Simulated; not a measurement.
# Run report: NaSbTe₂, single-point calculation

NaSbTe₂ (R-3m, 4 atoms in the cell), computed with DFT PBEsol, scalar-relativistic, plane waves, PAW, no spin polarisation.

The structure derives from a Materials Project entry.

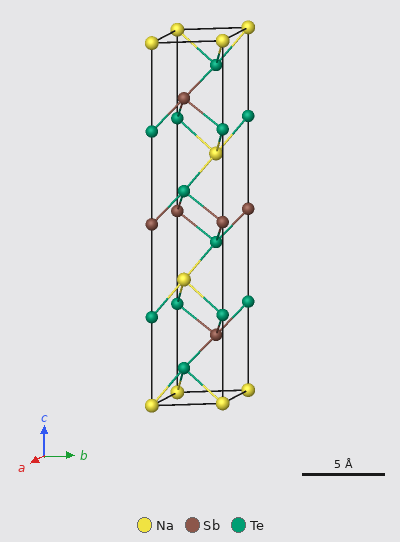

Fig. 1: The structure (ball-and-stick view of the cell 3 times as large as that of the calculation, set on its symmetry axes, seen slightly off an axis).

### Input
```yaml
crystal:
  lattice:
    - [2.2005464594, 1.2704860907, 7.5623385683]
    - [-2.2005464594, 1.2704860907, 7.5623385683]
    - [0.0, -2.5409721813, 7.5623385683]
  atoms:
    - { symbol: Na, position: [0.0, 0.0, 0.0] }
    - { symbol: Sb, position: [0.5, 0.5, 0.5] }
    - { symbol: Te, position: [0.24406329, 0.24406329, 0.24406329] }
    - { symbol: Te, position: [0.75593671, 0.75593671, 0.75593671] }
basis:
  ecutwfc: 420
kpoints:
  mp_grid: { grid: [9, 9, 9] }
hamiltonian:
  xc: pbesol
scf:
  occupations: { method: gaussian, width: 0.05 }
output:
  forces: true
  stress: true
  eigenvalues: true
```

Run on 1 thread of an x86-64 CPU, shared host.

Launch command:
```bash
dft run input.yaml --threads 1 --pin off --max-ram 1228MiB --backend cpu --events-out ev --progress --plain --runs-dir out
```

### Log
```
basis.fft_grid_basis auto: the FFT boxes are laid along the combinations [[1, 0, -1], [0, 1, -1], [0, 0, 1]] of the cell's own vectors, 4.401, 4.401 and 7.978 Å long. The dense box has 30×30×54 points. Along the cell's own vectors, as sized, it would have 54×54×54, 3.24 times as many. Of the 12 symmetry operations that the crystal satisfies within crystal.symmetry.tolerance (time reversal apart; of a slab, those that keep its plane) the dense box along the cell's own vectors carries 12, and the one as laid loses 8 of those. basis.fft_grid_basis: typed keeps the cell's own vectors: state it where this run's energies or levels are differenced outside the engine with another run's, or held beside a run that keeps those vectors.
Engine: dft, x86_64-unknown-linux-gnu
Pseudopotentials: kind: paw
Pseudopotential: Na, paw, valence charge 9, recommended cutoff 420 eV (normal), Na.paw
Pseudopotential: Sb, paw, valence charge 15, recommended cutoff 420 eV (normal), Sb.paw
Pseudopotential: Te, paw, valence charge 16, recommended cutoff 420 eV (normal), Te.paw
Functional definition: PBEsol
  exchange = pbesol_x
  correlation = pbesol_c
Crystal: 4 atoms, lattice volume = 126.855 Å³
Basis set: ecut = 420 eV, 2509 PW (Γ), FFT grids on a1−a3, a2−a3, a3, exchange–correlation on 60×60×108 points (8 copies of the dense FFT grid, shifted against one another)
Bands: 34, of which v1, the nominal top of the filled ones, is band 28 counted from 1 (27 counted from 0)
Symmetry: 12 space group operations
Space group: R-3m (ITA 166), of the structure as read, at distance tolerance 5.0e-5 Å
k-points: 85 of 729
Non-local potential: Na, projectors of the file, l = 0: 3, l = 1: 2, l = 2: 1
Non-local potential: Sb, projectors of the file, l = 0: 2, l = 1: 2, l = 2: 2, l = 3: 2
Non-local potential: Te, projectors of the file, l = 0: 2, l = 1: 2, l = 2: 2, l = 3: 2
PAW form: soft (Blöchl's): semilocal exchange-correlation on the pseudo side does not see the compensation charge
PAW frozen core: Na, regenerated for the run's functional, and the local potential with it (the file was generated under x = pbe(κ = 0.804, μ = 0.2195149727645171), c = pbe(β = 0.06672455060314922))
PAW frozen core: Sb, regenerated for the run's functional, and the local potential with it (the file was generated under x = pbe(κ = 0.804, μ = 0.2195149727645171), c = pbe(β = 0.06672455060314922))
PAW frozen core: Te, regenerated for the run's functional, and the local potential with it (the file was generated under x = pbe(κ = 0.804, μ = 0.2195149727645171), c = pbe(β = 0.06672455060314922))
PAW one-centre angular grid: Na, 110 points (default); XC on 64 Gauss nodes
PAW one-centre angular grid: Sb, 590 points (default); XC on 64 Gauss nodes
PAW one-centre angular grid: Te, 590 points (default); XC on 64 Gauss nodes
Initial density: superposition of atomic densities (neutral atoms: chi_scale 0, normalization atom), corrected by the library's trained network
Initial wavefunctions: pseudopotential atomic-orbital guess
Functional: x = pbesol(κ = 0.804, μ = 0.12345679012345678), c = pbesol(β = 0.046)
SCF iter   1: F=—  HF=-21688.742958 eV  |F-HF|=—  |Δ(HF+E_count)|=         —  Δρ=2.77e-3  dr2=1.69e-2  ethr=1.77e-3  ⟨swp⟩=8.3  Hψ=13270  notcnv=0
preconditioner: auto → Resta (q_TF=auto, 2.381 Å⁻¹)  ε∞=3.8  [insulator: Δε(μ)=0.646 eV  Ē_g=8.427 eV  σ=0.050 eV  W_gap=1.00  n_scr=28 (ndim 8)  ℏωp=14.0 eV  f_vac=0.032  D(μ)=0.00/eV (n_scr^D=0)  ε∞_Penn≈3.8]
SCF iter   2: F=—  HF=-21688.735177 eV  |F-HF|=—  |Δ(HF+E_count)|=   7.78e-3  Δρ=1.27e-3  dr2=1.94e-3  ethr=3.03e-5  ⟨swp⟩=2.0  Hψ=4402  notcnv=0  defer=60
SCF iter   3: F=—  HF=-21688.734906 eV  |F-HF|=—  |Δ(HF+E_count)|=   2.71e-4  Δρ=3.38e-4  dr2=1.69e-4  ethr=3.47e-6  ⟨swp⟩=2.0  Hψ=4186  notcnv=0  defer=26
automatic band count: iteration 3 solves 33 bands in place of 34: the levels show a gap, and the empty bands left out lie too high to hold charge; the band table lists the bands solved (type scf.n_extra_bands for more)
SCF iter   4: F=—  HF=-21688.734956 eV  |F-HF|=—  |Δ(HF+E_count)|=   4.97e-5  Δρ=1.45e-4  dr2=3.54e-5  ethr=3.02e-7  ⟨swp⟩=2.2  Hψ=3321  notcnv=0  defer=26
SCF iter   5: F=—  HF=-21688.734968 eV  |F-HF|=—  |Δ(HF+E_count)|=   1.14e-5  Δρ=2.30e-5  dr2=9.35e-7  ethr=6.33e-8  ⟨swp⟩=2.0  Hψ=3463  notcnv=0  defer=26
SCF iter   6: F=—  HF=-21688.734968 eV  |F-HF|=—  |Δ(HF+E_count)|=   5.49e-7  Δρ=1.05e-5  dr2=1.11e-7  ethr=1.79e-10  ⟨swp⟩=10.3  Hψ=13940  notcnv=0
SCF iter   7: F=-21688.734968 eV  HF=-21688.734968 eV  |F-HF|=4.03e-9  |Δ(HF+E_count)|=   2.74e-8  Δρ=2.02e-6  dr2=4.02e-9  ethr=1.79e-10  ⟨swp⟩=4.6  Hψ=8992  notcnv=0
SCF 1 converged in 7 iterations: F = -21688.734968 eV  dr2 = 4.02e-9
  greatest PAW one-centre occupation: 0.999 electrons in one spin orbital (limit 2), on the Na atom at site 0 (counted from 0), in its partial waves of l = 0
SCF converged after 7 iterations
Free energy (F): -21688.734968 eV
Harris-Foulkes:  -21688.734968 eV  (|F-HF|=4.03e-9)
Internal energy: -21688.734968 eV  (E = F + TS)
E sigma→0 (E₀):  -21688.734968 eV
Fermi energy:    7.187291 eV
--- Per-component energies (eV) ---
  E_band       = -955.640132
  E_kinetic    = 688.656852
  E_local      = -5761.544439  (includes V_loc(G=0)·N_el)
  E_nonlocal   = -136.795271
  E_hartree    = 2949.714309
  E_xc         = -422.480643
  E_vxc        = -354.340064  (∫ρ·V_xc dr)
  E_paw        = -13921.114170  (= ΣΔE_a)
  E_vpaw       = -1291.043866  (= ΣTr[D̂ρ^β])
  E_aug_tail   = -0.000387  (compensation charges beyond the density's cutoff)
  E_ewald      = -5086.307400
  E_core_change = 1.136181  (= ΣΔE_core)
  E_smearing   = -0.000000  (= −TS)
  E_closure    = -0.000000  (closes the sum)
  Σ components = -21688.734968   (vs F -21688.734968, Δ=0.00e0)
--- Forces (eV/Å), atoms counted from 1 ---
  atom   1  Na    -0.00000000     0.00000000     0.00000000
  atom   2  Sb     0.00000000    -0.00000000     0.00000000
  atom   3  Te     0.00000000    -0.00000000    -0.15239723
  atom   4  Te     0.00000000     0.00000000     0.15239723
  max |Σ_I F_I| component: 2.31e-18 eV/Å
--- Stress (GPa, compression-positive) ---
       -1.179815       0.000000      -0.000000
        0.000000      -1.179815       0.000000
       -0.000000       0.000000      -1.052063
  P = ⅓ Tr σ = -1.1372 GPa (-11.372 kbar)
--- Band table (eV; the first three rows and the last of 85) ---
  k-point 0: bands = ["-44.6642", "-29.1529", "-29.1529", "-29.1528", "-29.1528", "-29.1471", "-29.1471", "-29.1462", "-29.1462", "-29.1437", "-29.1433", "-22.2183", "-22.2143", "-22.2143", "-22.2132", "-22.2132", "-16.7473", "-16.7473", "-16.7452", "-5.2658", "-3.6646", "-0.5336", "5.2843", "5.4094", "5.4094", "5.6126", "6.1512", "6.1512", "7.8778", "8.5182", "8.5182", "11.1774", "12.6118"]
  k-point 1: bands = ["-44.6642", "-29.1529", "-29.1528", "-29.1528", "-29.1527", "-29.1470", "-29.1470", "-29.1462", "-29.1462", "-29.1436", "-29.1433", "-22.2181", "-22.2145", "-22.2143", "-22.2133", "-22.2128", "-16.7479", "-16.7474", "-16.7450", "-5.1639", "-3.6172", "-0.6006", "4.2657", "5.1240", "5.2131", "5.7586", "6.2139", "6.5393", "8.0880", "8.5877", "8.7005", "11.6096", "12.2126"]
  k-point 2: bands = ["-44.6642", "-29.1529", "-29.1528", "-29.1526", "-29.1525", "-29.1470", "-29.1468", "-29.1464", "-29.1461", "-29.1434", "-29.1431", "-22.2177", "-22.2153", "-22.2145", "-22.2134", "-22.2118", "-16.7496", "-16.7478", "-16.7446", "-4.8665", "-3.4975", "-0.8588", "3.4580", "4.3400", "4.6533", "5.6235", "6.1547", "6.6629", "8.2565", "9.1194", "9.2370", "11.5774", "11.9526"]
  k-point 84: bands = ["-44.6642", "-29.1529", "-29.1529", "-29.1528", "-29.1527", "-29.1470", "-29.1469", "-29.1463", "-29.1462", "-29.1435", "-29.1434", "-22.2181", "-22.2146", "-22.2143", "-22.2133", "-22.2128", "-16.7479", "-16.7474", "-16.7450", "-5.1044", "-3.7742", "-0.3753", "4.4472", "4.6725", "5.0804", "5.5421", "6.3133", "6.8352", "8.1259", "8.6139", "8.6714", "11.7342", "12.1039"]
```

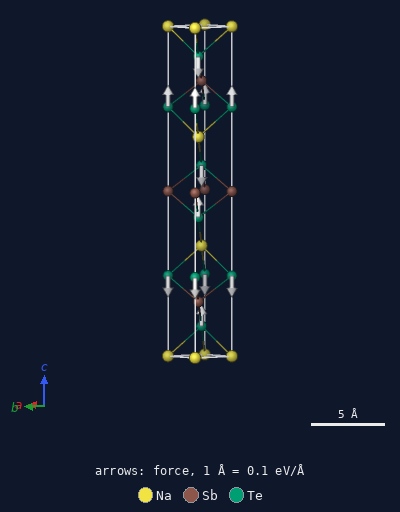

Fig. 2: Forces on the atoms as white arrows (ball-and-stick view of the cell 3 times as large as that of the calculation, set on its symmetry axes, seen at an oblique angle). The largest act on Te3, Te4 (0.15 eV/Å). Atoms are counted from 1 in the order of the input and aren't labelled in the picture. The geometry is not a stationary point of this energy.

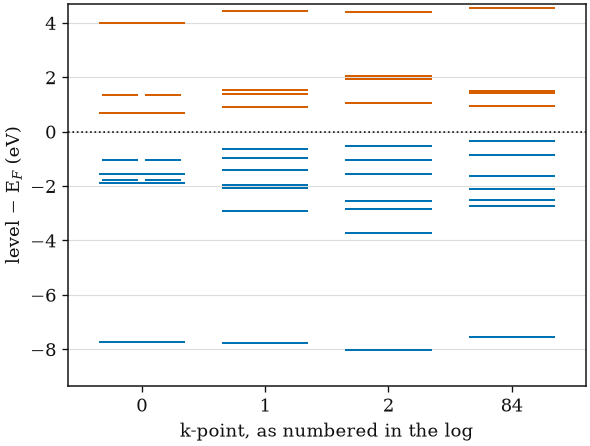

Fig. 3: Kohn–Sham levels near the Fermi level (dotted) at the few k-points that the log prints; levels within 0.02 eV of each other stand side by side. Among these points the highest filled and lowest empty levels are 1.04 eV apart; the gap on the full mesh, 0.68 eV, has an edge at a point that isn't printed.

### Results in brief

```json
{"quantity": "outcome", "value": "converged"}
{"quantity": "space group (tolerance 0.01 Å)", "value": "R-3m (166)"}
{"quantity": "electrons treated", "value": "56"}
{"quantity": "free energy", "value": "−21688.7350 eV"}
{"quantity": "Fermi energy", "value": "7.187 eV"}
{"quantity": "gap on the k-point mesh", "value": "0.68 eV"}
{"quantity": "pressure", "value": "−1.14 GPa"}
{"quantity": "largest force (length of the vector)", "value": "0.152 eV/Å"}
{"quantity": "wall time", "value": "30 s"}
{"quantity": "peak memory", "value": "0.59 GiB"}
```
